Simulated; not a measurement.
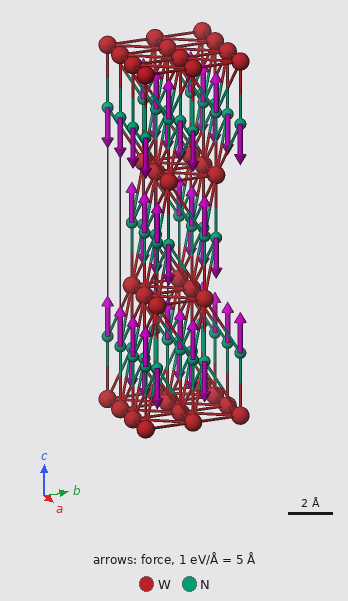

Starting geometry of a crystal of WN2 (set up in R-3m) (coarse preliminary run) with the computed forces as purple arrows. A ball-and-stick model of the conventional cell (3 times the calculation's cell), repeated 3 × 2 × 1 with one cell outlined, seen slightly off an axis. Lengths and directions refer to the drawn axes.

Method: DFT PBE+D3(BJ), scalar-relativistic, plane waves, PAW.

Input
```yaml
crystal:
  lattice:
    - [1.4449992602, 0.8342707119, 5.46667]
    - [-1.4449992602, 0.8342707119, 5.46667]
    - [0.0, -1.6685414237, 5.46667]
  atoms:
    - { symbol: W, position: [0.0, 0.0, 0.0] }
    - { symbol: "N", position: [0.177, 0.177, 0.177] }
    - { symbol: "N", position: [0.823, 0.823, 0.823] }
basis:
  ecutwfc: 420
kpoints:
  mp_grid: { grid: [9, 9, 9] }
hamiltonian:
  xc: pbe
  dispersion: d3bj
scf:
  occupations: { method: gaussian, width: 0.1 }
output:
  forces: true
  stress: true
  eigenvalues: true
relax:
  adjacent_minimum: "off"
  f_tol: 0.05
  max_steps: 80
  cell: { stress_tol: 0.5 }
```

Command:
```bash
dft run input.yaml --threads 1 --pin off --max-ram 1331MiB --backend cpu --events-out ev --progress --plain --runs-dir out
```

> What follows when this structure is relaxed?

It isn't relaxed: the largest force vector, on N atoms, is 0.38 eV/Å. The atoms end up moving mostly along the starting forces (cosine between the two patterns 1.00). The largest moves relative to the cell, 1.17 Å, are those of N2 and N3. N2 goes along +c. W stays in place. The drawn cell changes as follows: a = b 2.890 → 3.007 Å (+4.0 %), c 16.400 → 14.126 Å (−13.9 %); the volume changes by −6.8 %. Near-neighbour distances that change, for instance: N2–N3 1.703 → 3.150 Å, W1–N2 3.059 → 2.024 Å, W1–N2 (another image) 2.903 → 3.668 Å, W1–W1 2.890 → 3.007 Å. The space group stays R-3m (No. 166). Over 11 accepted moves (13 points after the start) the energy falls by 7.900 eV per cell of the calculation. Largest force component: 0.38 eV/Å at the start, 0.013 eV/Å at the end. Pressure: −22.57 GPa at the start and 0.09 GPa at the end. The line search rejected the trial step at point 8 of the run, counted from 0. The SCF was repeated once at an unchanged geometry on a basis and grid sized afresh for the cell, which shifted the energy by 3.2 meV per cell of the calculation at most.

Timing: a run of the PBE+D3(BJ) cell relaxation behind this (3 atoms in its input) took 27 s on one thread of Intel Xeon 6975P-C (Granite Rapids). The host was shared with other jobs. The program was a development build.
